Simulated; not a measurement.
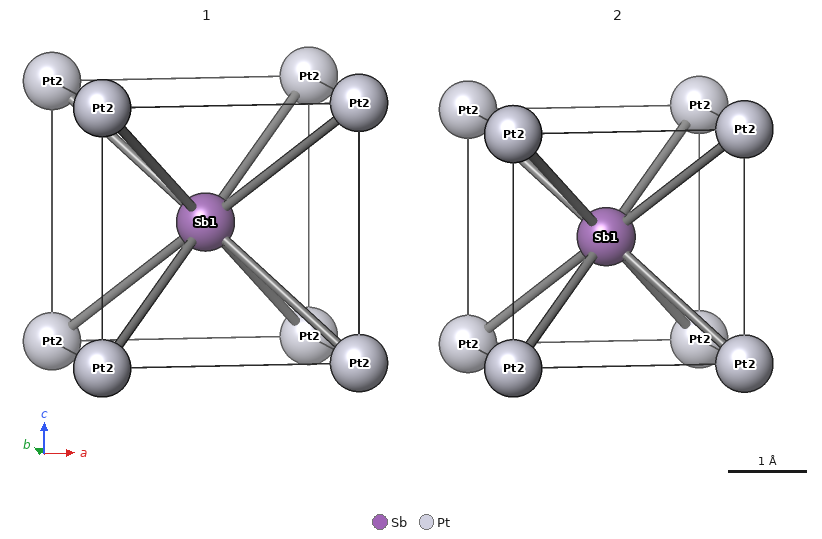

Two geometries of a crystal of SbPt (a generated structure, set up in Pm-3m) (coarse preliminary run), drawn at one scale. One is the start of a relaxation, the other its converged end. Style: ball-and-stick. Shown: the cell of the calculation, slightly off an axis.

Theory: DFT PBEsol, scalar-relativistic, plane waves, PAW. Set-up: plane-wave cutoff 420 eV; k-point mesh 6 × 6 × 6; occupations gaussian; smearing width 0.1 eV; no spin polarisation; cell and atoms relaxed; force threshold 0.05 eV/Å; at most 60 steps.

### Which geometry has the lower energy?

Structure 1 is the relaxed one. Case: Sc → Sb on all its sites, cell and atoms relaxed. The atoms keep their places relative to the cell (all moves are under 0.005 Å). Cell: a = b = c 3.031 → 3.367 Å (+11.1 %). Volume +37.1 %. Among the contacts that change: Sb1–Sb1 3.031 → 3.367 Å, Sb1–Pt2 2.625 → 2.916 Å. The space group stays Pm-3m (No. 221). The energy falls by 2.444 eV per cell of the calculation in 5 accepted moves (7 points after the start). All forces vanish by symmetry, so only the cell relaxes. The pressure goes from 104.03 to 0.12 GPa. The SCF was repeated twice at an unchanged geometry on a basis and grid sized afresh for the cell, which shifted the energy by 18.6 meV per cell of the calculation at most. Cost: 8.7 s on 1 thread of Arm Neoverse V1, on a shared host, peak memory 0.3 GiB.
